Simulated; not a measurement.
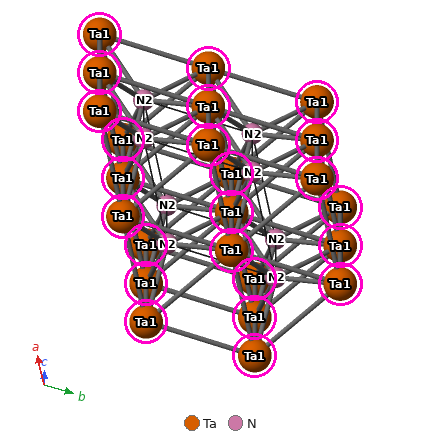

The system is TaN (P-6m2, No. 187; 2 atoms in the cell); the picture shows the reference structure. 
- Atom Ta1 is moved over a plane while all other atoms and the cell stay fixed (its periodic images move with it) (x along [1 0 0], y along [1 2 0], z along [0 0 1] of the conventional cell).
- The first coordinate is: shift of Ta1 along y; the second: shift of Ta1 along z.
- Grid: 5 × 5 points; 15 points were computed and 10 follow by symmetry.
- Points are written as (first, second).
- All energies are given in eV per cell relative to the lowest grid point.
- The reference cell is the one listed in the database, not relaxed at this level.
- Computed with DFT PBEsol, scalar-relativistic, plane waves, PAW. Settings: cutoff 420 eV, k-mesh 18×18×16 in the order of the run's cell vectors, gaussian smearing 0.15 eV, no spin polarisation.

Its coordinates:

```
CELL_PARAMETERS angstrom
2.93800 0.00000 0.00000
-1.46900 2.54438 0.00000
0.00000 0.00000 2.88300
ATOMIC_POSITIONS crystal
Ta 0.33333 0.66667 0.50000
N 0.00000 0.00000 0.00000
```

Range: shift of Ta1 along y from −0.450 to 0.450 Å; shift of Ta1 along z from −0.450 to 0.450 Å.

Q: Predict the map.

A: The lowest grid point is at (0.000 Å, 0.000 Å). It is the only kind of minimum in the scanned range. The highest grid point, (−0.450 Å, −0.450 Å), lies 4.34 eV above the lowest. Near the minimum the well is nearly round, with a curvature of about 14 eV/Å².

```tsv
shift of Ta1 along z ↓, shift of Ta1 along y →	−0.450	−0.225	0.000	0.225	0.450
0.450	4.34	2.15	1.56	1.96	2.79
0.225	2.18	0.78	0.37	0.69	1.42
0.000	1.46	0.35	0.00	0.29	0.98
−0.225	2.18	0.78	0.37	0.69	1.42
−0.450	4.34	2.15	1.56	1.96	2.79
```

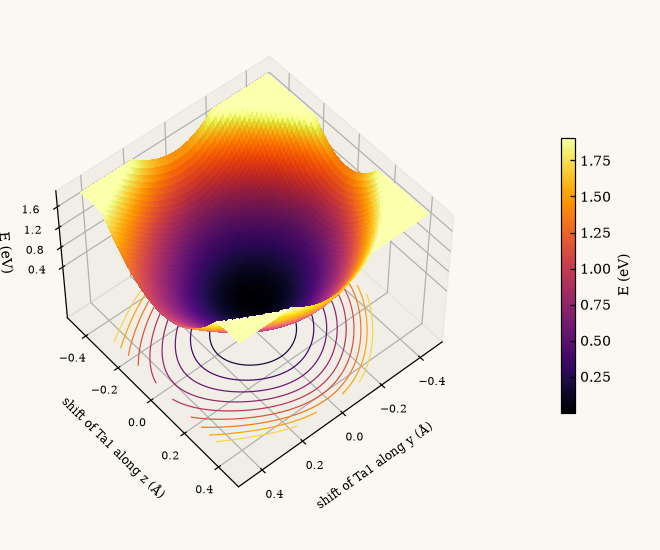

Drawn: a relief with its contours projected below, the highest walls cut off. Between grid points the surface is interpolated.
